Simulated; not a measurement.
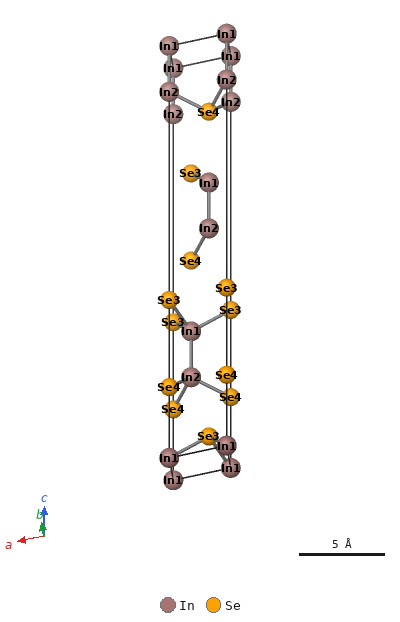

Fig. 1: The input geometry of run A (ball-and-stick view of the cell 3 times as large as that of the calculation, set on its symmetry axes, seen at an oblique angle; atoms are numbered from 1 in the order of the input). Near neighbours in the crystal (not all of them lie inside the picture): In has 1 In at 2.86 Å and 3 Se at 2.67 Å; Se has 3 In at 2.67 Å.

**Two runs on InSe**

System: InSe (4 atoms in the cell).
Method of run A: DFT, PBE, PAW with the program's default frozen-core files, scalar-relativistic, no spin polarisation.

The structure derives from an entry of the Crystallography Open Database. Its volume is 1.04 times that of the source entry. Text and figures count atoms from 1; the logs count them from 0 in places.

Input, run A:
```yaml
crystal:
  lattice:
    - [2.0263188076, 1.1698957091, 8.5510653682]
    - [-2.0263188076, 1.1698957091, 8.5510653682]
    - [0.0, -2.3397914182, 8.5510653682]
  atoms:
    - { symbol: In, position: [0.0, 0.0, 0.0] }
    - { symbol: In, position: [0.1114, 0.1114, 0.1114] }
    - { symbol: Se, position: [0.6165, 0.6165, 0.6165] }
    - { symbol: Se, position: [0.8281, 0.8281, 0.8281] }
kpoints:
  mp_grid: { grid: [7, 7, 7] }
scf:
  occupations: { method: fermi_dirac, width: 0.02 }
hamiltonian:
  xc: pbe
  pseudopotentials: { kind: paw }
output:
  forces: true
  stress: true
  efg: { contact_densities: true }
relax:
  f_tol: 0.005
  max_steps: 80
  cell: {}
```

Command:
```bash
dft run input.yaml --threads 1 --pin off --max-ram 3072MiB --backend cpu --events-out ev --progress --plain --runs-dir out
```

Hardware: 1 thread of Intel Xeon (Sapphire Rapids), 10 GiB of memory available, shared host.

Output, shortened to warnings, some set-up lines, iterations and results (run A):
```
Basis set: ecut = 420 eV, 2363 PW (Γ), FFT grids on a1−a3, a2−a3, a3, exchange–correlation on 60×60×120 points (8 copies of the dense FFT grid, shifted against one another)
Symmetry: 6 space group operations
k-points: 44 of 343 (time reversal used)
Initial density: superposition of atomic densities (neutral atoms: chi_scale 0, normalization atom), corrected by the library's trained network
[...]
SCF iter   1: F=—  HF=-22135.918929 eV  |F-HF|=—  |Δ(HF+E_count)|=         —  Δρ=1.60e-3  dr2=7.32e-3  ethr=1.77e-3  ⟨swp⟩=7.0  Hψ=6358  notcnv=0
SCF iter   2: F=—  HF=-22135.915397 eV  |F-HF|=—  |Δ(HF+E_count)|=   3.53e-3  Δρ=7.85e-4  dr2=6.98e-4  ethr=1.26e-5  ⟨swp⟩=2.2  Hψ=2957  notcnv=0  defer=49
SCF iter   3: F=—  HF=-22135.915421 eV  |F-HF|=—  |Δ(HF+E_count)|=   2.43e-5  Δρ=3.83e-4  dr2=1.74e-4  ethr=1.20e-6  ⟨swp⟩=2.0  Hψ=2263  notcnv=0  defer=49
SCF iter   4: F=—  HF=-22135.915520 eV  |F-HF|=—  |Δ(HF+E_count)|=   9.85e-5  Δρ=1.13e-4  dr2=1.98e-5  ethr=2.99e-7  ⟨swp⟩=2.0  Hψ=1887  notcnv=0  defer=49
SCF iter   5: F=—  HF=-22135.915524 eV  |F-HF|=—  |Δ(HF+E_count)|=   3.65e-6  Δρ=2.84e-5  dr2=2.22e-6  ethr=3.41e-8  ⟨swp⟩=2.0  Hψ=2767  notcnv=0  defer=49
[... 79 lines ...]
SCF iter   8: F=—  HF=-22135.949383 eV  |F-HF|=—  |Δ(HF+E_count)|=   6.73e-9  Δρ=2.77e-7  dr2=7.17e-10  ethr=8.05e-12  ⟨swp⟩=2.0  Hψ=1850  notcnv=0
SCF iter   9: F=—  HF=-22135.949383 eV  |F-HF|=—  |Δ(HF+E_count)|=  6.04e-10  Δρ=9.04e-8  dr2=6.30e-11  ethr=1.24e-12  ⟨swp⟩=2.0  Hψ=1850  notcnv=0
SCF iter  10: F=-22135.949383 eV  HF=-22135.949383 eV  |F-HF|=0.00e0  |Δ(HF+E_count)|=  4.00e-11  Δρ=3.77e-8  dr2=4.75e-12  ethr=1.00e-12  ⟨swp⟩=4.8  Hψ=4737  notcnv=0
SCF 9 converged in 10 iterations: F = -22135.949383 eV  dr2 = 4.75e-12
relax step   9: F+E_penalty+E_count = -22135.94938349 eV  Δ(F+E_penalty+E_count) = -1.842e-3 eV  max|allowed force component| = 2.398e-3 eV/Å  Δτ_max = 0.0000 Å  P = -0.004 …
basis re-selected at this cell: Δ(F+E_penalty+E_count) = -1.842e-3 eV, ΔP = -0.004 GPa vs the last step (what re-selecting the basis moved, of the pressure what is left beyond the Pulay correction that the steps carried, after the strain that the cell walked since its last selection, with what the …
SCF converged after 10 iterations
Free energy (F): -22135.949383 eV
Harris-Foulkes:  -22135.949383 eV  (|F-HF|=0.00e0)
Internal energy: -22135.949383 eV  (E = F + TS)
E sigma→0 (E₀):  -22135.949383 eV
Fermi energy:    5.689945 eV
--- Per-component energies (eV) ---
  E_band       = -1002.534090
  E_kinetic    = 720.550439
  E_local      = -8731.461500  (includes V_loc(G=0)·N_el)
  E_nonlocal   = -457.009499
  E_hartree    = 4013.925980
  E_xc         = -637.651749
  E_vxc        = -393.008050  (∫ρ·V_xc dr)
  E_paw        = -12132.819249  (= ΣΔE_a)
  E_vpaw       = -169.456235  (= ΣTr[D̂ρ^β])
  E_aug_tail   = -0.001156  (compensation charges beyond the density's cutoff)
  E_ewald      = -4911.482651
  E_smearing   = -0.000000  (= −TS)
  E_closure    = -0.000000  (closes the sum)
  Σ components = -22135.949383   (vs F -22135.949383, Δ=0.00e0)
--- Forces (eV/Å), atoms counted from 1 ---
  atom   1  In     0.00000000     0.00000000    -0.00203107
  atom   2  In     0.00000000     0.00000000     0.00239828
  atom   3  Se    -0.00000000    -0.00000000     0.00116542
  atom   4  Se    -0.00000000    -0.00000000    -0.00153187
  max |Σ_I F_I| component: 7.49e-7 eV/Å
--- Stress (GPa, compression-positive) ---
       -0.007434       0.000000       0.000000
        0.000000      -0.007434      -0.000000
        0.000000      -0.000000       0.003940
  P = ⅓ Tr σ = -0.0036 GPa (-0.036 kbar)
--- PAW observables at the nuclei: V_zz in 10²¹ V/m², potentials from the cell's mean, atoms counted from 1 ---
  atom   1  In V_zz =   -10.427873   η = 0.0000   by run symmetry: allowed
            electrostatic potential = -7934.101468 V   contact ρ = 1133020.199252 e/Å³
  atom   2  In V_zz =   -10.449929   η = 0.0000   by run symmetry: allowed
            electrostatic potential = -7934.101273 V   contact ρ = 1133020.230392 e/Å³
[...]
```

The input of run B differs as follows (lines with − go, lines with + come):
```diff
-  pseudopotentials: { kind: paw }
+  pseudopotentials: { kind: all_electron, lapw: { basis_error: 0.001 } }
-  efg: { contact_densities: true }
```

Predict how the results change.

The total energies belong to different models, so their difference says nothing on which is more stable or more accurate. The volume per atom goes from 33.61 to 33.67 Å³. The SCF takes 66 iterations over all geometry steps against 71. On the same kind of shared host run B took about 5.3 times as long. The two runs start from different initial densities, which also moves the count.

Output, shortened to warnings, some set-up lines, iterations and results (run B):
```
Basis set: ecut = 285.22272231996965 eV, 1349 PW (Γ), FFT grids on a1−a3, a2−a3, a3, exchange–correlation at level 2
Symmetry: 6 space group operations
k-points: 44 of 343 (time reversal used)
Initial density: superposition of atomic densities (chi_scale 0.1, normalization cell, long waves 37 % of neutral atoms (reshape's long-wave potential 1.37 eV rms, cloud 2.62 Å wide))
[...]
SCF iter   1: F=—  HF=-452345.796031 eV  |F-HF|=—  |Δ(HF+E_count)|=         —  Δρ=2.53e-2  dr2=1.76e0  ethr=1.95e-3  ⟨swp⟩=2.0  Hψ=14788  notcnv=0
SCF iter   2: F=—  HF=-452345.369380 eV  |F-HF|=—  |Δ(HF+E_count)|=   4.27e-1  Δρ=1.14e-2  dr2=2.53e-1  ethr=1.95e-3  ⟨swp⟩=3.0  Hψ=7396  notcnv=0
SCF iter   3: F=—  HF=-452345.342217 eV  |F-HF|=—  |Δ(HF+E_count)|=   2.72e-2  Δρ=6.72e-3  dr2=8.52e-2  ethr=2.81e-4  ⟨swp⟩=2.1  Hψ=7267  notcnv=0
SCF iter   4: F=—  HF=-452345.343091 eV  |F-HF|=—  |Δ(HF+E_count)|=         —  Δρ=1.24e-3  dr2=4.41e-3  ethr=4.91e-6  ⟨swp⟩=2.0  Hψ=12102  notcnv=0
SCF iter   5: F=—  HF=-452345.342664 eV  |F-HF|=—  |Δ(HF+E_count)|=   4.27e-4  Δρ=3.97e-4  dr2=3.40e-4  ethr=4.90e-6  ⟨swp⟩=2.8  Hψ=7266  notcnv=0
[... 78 lines ...]
relax step  10: F+E_penalty+E_count = -452345.37709199 eV  Δ(F+E_penalty+E_count) = -3.061e-6 eV  max|allowed force component| = 3.184e-3 eV/Å  Δτ_max = 0.0030 Å  P = -0.000 …
SCF iter   1: F=—  HF=-452345.377251 eV  |F-HF|=—  |Δ(HF+E_count)|=         —  Δρ=1.04e-5  dr2=7.21e-8  ethr=8.02e-11  ⟨swp⟩=6.4  Hψ=17076  notcnv=0  reapply=4
SCF iter   2: F=-452345.377257 eV  HF=-452345.377256 eV  |F-HF|=1.65e-6  |Δ(HF+E_count)|=   4.77e-6  Δρ=5.83e-6  dr2=3.22e-8  ethr=8.01e-11  ⟨swp⟩=3.0  Hψ=7135  notcnv=0
SCF 11 converged in 2 iterations: F = -452345.377257 eV  dr2 = 3.22e-8
relax step  11: F+E_penalty+E_count = -452345.37725740 eV  Δ(F+E_penalty+E_count) = -1.654e-4 eV  max|allowed force component| = 3.158e-3 eV/Å  Δτ_max = 0.0000 Å  P = -0.001 …
basis re-selected at this cell: Δ(F+E_penalty+E_count) = -1.654e-4 eV, ΔP = -0.000 GPa vs the last step (what re-selecting the basis moved, after the strain that the cell walked since its last selection, with what the two solves' SCF thresholds leave and, on support functions, any second-order …
SCF converged after 2 iterations
Free energy (F): -452345.377257 eV
Harris-Foulkes:  -452345.377256 eV  (|F-HF|=1.65e-6)
Internal energy: -452345.377257 eV  (E = F + TS)
E sigma→0 (E₀):  -452345.377257 eV
Fermi energy:    7.164112 eV
--- Per-component energies (eV) ---
  E_band       = -4633.672029
  E_kinetic    = 471360.591656
  E_xc         = -13497.029176
  E_electrostatic = -910208.939738  (all electrons and nuclei)
  E_smearing   = -0.000000  (= −TS)
  E_closure    = 0.000000  (closes the sum)
  E_atoms      = -452331.196338  (free atoms, spherical and without spin; not in F)
  Σ components = -452345.377257   (vs F -452345.377257, Δ=0.00e0)
  Basis errors (estimates in eV, not in F): energy 4.1e-4 per atom: plane waves 3.6e-4 (2.1e-4 summed), levels above the bands 9.9e-156, relativity 7.8e-8, radial functions 5.1e-5, core shells 1.7e-7; eigenvalues (radial functions only) 8.4e-7; not estimated: angular momenta, meshes, grids; target …
--- Forces (eV/Å), atoms counted from 1 ---
  atom   1  In    -0.00000000    -0.00000000    -0.00315707
  atom   2  In    -0.00000000    -0.00000000     0.00315143
  atom   3  Se     0.00000000     0.00000000     0.00071120
  atom   4  Se     0.00000000     0.00000000    -0.00070230
  max |Σ_I F_I| component: 3.27e-6 eV/Å
--- Stress (GPa, compression-positive) ---
       -0.005326      -0.000000      -0.000000
       -0.000000      -0.005326      -0.000000
       -0.000000      -0.000000       0.009123
  P = ⅓ Tr σ = -0.0005 GPa (-0.005 kbar)
--- Relaxed structure (10 steps of the walk, 10 accepted, 1 SCFs on fresh bases) ---
  F+E_penalty+E_count = -452345.37725740 eV   max|allowed force component| = 3.158e-3 eV/Å   (the final SCF, on the basis selected at the relaxed cell)
  cell:  # Å, volume = 134.6768 Å³
    - [2.0443254447206893, 1.1802918458206906, 9.302548975497077]
[...]
```

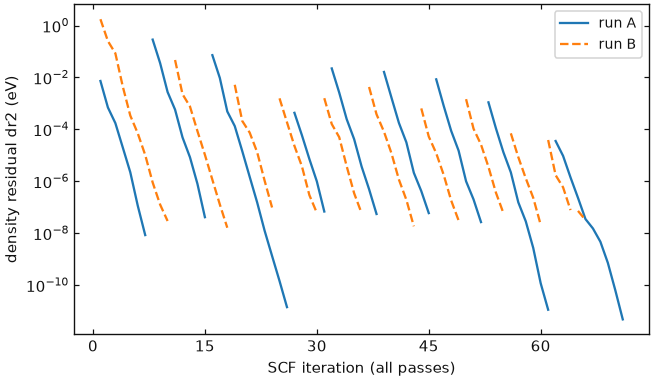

Fig. 2: Convergence of the two runs: density residual dr2 against the SCF iteration. A break in a curve parts two SCF passes. Run A takes 71 iterations in all, and run B takes 66.

The two runs side by side:

```csv
quantity,run A,run B
outcome,converged,converged
free energy per atom (eV),−5533.9873,−113086.3443
pressure (GPa),0.00,0.00
volume per atom (Å³),33.61,33.67
largest force (eV/Å),0.002,0.003
SCF iterations,71,66
irreducible k-points,44,44
wall time (shared host),1.7 min,9 min
```

For run A: Warnings: the field gradients leave out spin–orbit coupling.
